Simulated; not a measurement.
Input structure:

```xyz
4
Lattice="2.4430 0.0000 0.0000 -1.2215 2.1157 0.0000 0.0000 0.0000 7.9244" Properties=species:S:1:pos:R:3 pbc="T T T"
Co    0.0000    0.0000    0.0000
Co    0.0000    1.4104    1.9811
Co    0.0000    0.0000    3.9622
Co    1.2215    0.7052    5.9433
```

Work out the structure from the coordinates.

The element is cobalt. It is primitive hexagonal, space group P6_3/mmc (No. 194). Its structure type: double hexagonal close-packed (α-La type). The cell holds four atoms. The Co atoms are each bonded to twelve Co at 2.43 to 2.44 Å. The bonds build a three-dimensional framework.

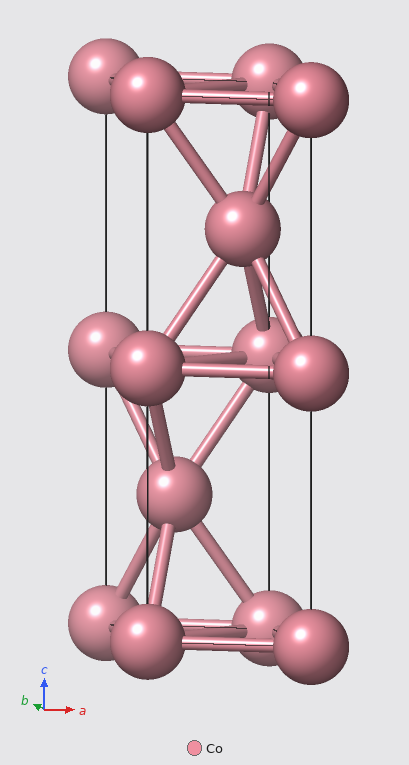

Shown here is a ball-and-stick view of the crystal, taken slightly off an axis. Atoms at the boundary of the conventional unit cell (the box) are drawn once for each face, edge or corner they touch.

Provenance: a structure listed in the Materials Project. It was relaxed at fixed volume with DFT PBE, scalar-relativistic, plane waves, PAW.

At this level of theory the cell isn't at rest (compressed, at 15 GPa), so its distances can differ from those at equilibrium, the more so the softer the solid.

Time and hardware: the PBE fixed-volume relaxation behind this (4 atoms in its input) took 2.2 min of wall time on one thread of Arm Neoverse V2. Launch command: `dft run input.yaml --threads 1 --pin off --max-ram 2560MiB --backend cpu --events-out ev --progress --plain --runs-dir out`. The host was shared with other jobs. The program was a development build.
